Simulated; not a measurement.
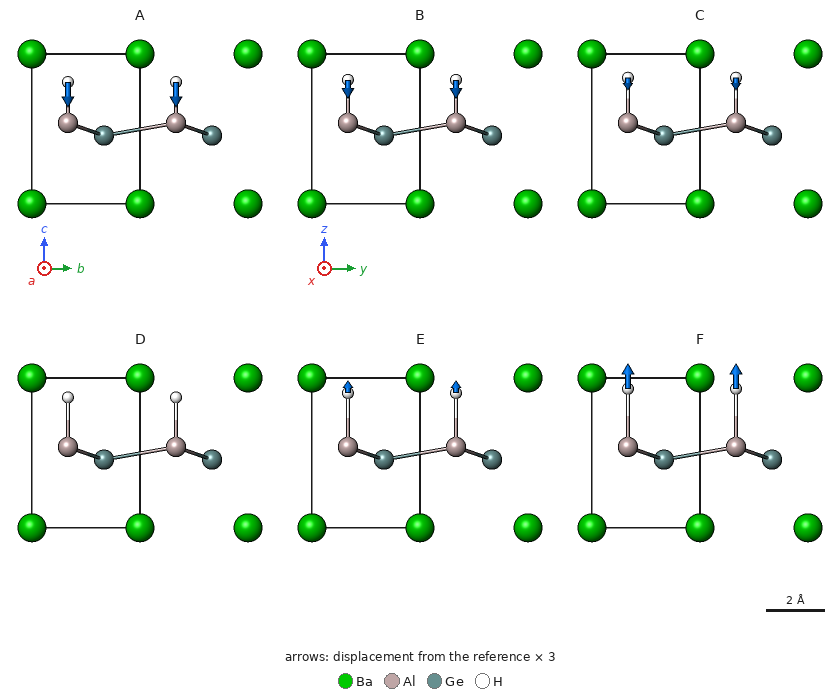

A scan of crystalline BaAlGeH (P3m1) along one coordinate. A ball-and-stick model of the cell of the calculation, repeated 2 × 2 × 1 with one cell outlined, seen along the a axis. Blue arrows: displacements from the reference.

Level of theory: DFT r2SCAN, scalar-relativistic, plane waves, PAW. (plane-wave cutoff 500 eV; k-point mesh 6 × 6 × 6; occupations gaussian; smearing width 0.05 eV; no spin polarisation). Energies (free energies at the smearing named) are counted from the cell as listed in its source, which wasn't relaxed.

What is being scanned?

Answer. The whole H sublattice is shifted rigidly, along Cartesian [0 0 1], all else fixed. In the frames the displacement is −0.30 Å (A), −0.225 Å (B), −0.15 Å (C), 0.00 Å (D), 0.15 Å (E), 0.30 Å (F). Their energies are 453 meV/cell, 220 meV/cell, 83 meV/cell, 0 meV/cell, 60 meV/cell, 180 meV/cell.

Cost: 10 of the runs behind this (r2SCAN single point; inputs of 4 atoms) took 14 to 18 s of wall time each (median 15 s), on one thread of Arm Neoverse V1. The hosts were shared, and the program was a development build.
